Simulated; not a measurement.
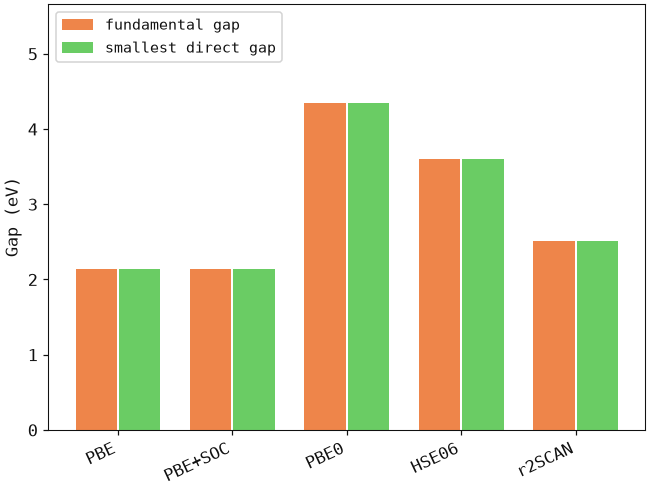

Gaps of BaTiO₃, space group C222_1 (No. 20), 30 atoms in the cell, at several levels of theory on one cell (plane waves and PAW; edges over the mesh and the special points).

> How does the gap depend on the level, and does its kind change?

In rising order: PBE+SOC 2.14 eV, PBE 2.14 eV, r2SCAN 2.51 eV, HSE06 3.60 eV and PBE0 4.35 eV. It is direct at every level.

Run times: 5 timed runs behind this took 7.3 s to 10 min of wall time each (median 12 s), on one NVIDIA H100 GPU, with 4 threads of AMD EPYC 7R13 (Zen 3). Shared hosts; development build.
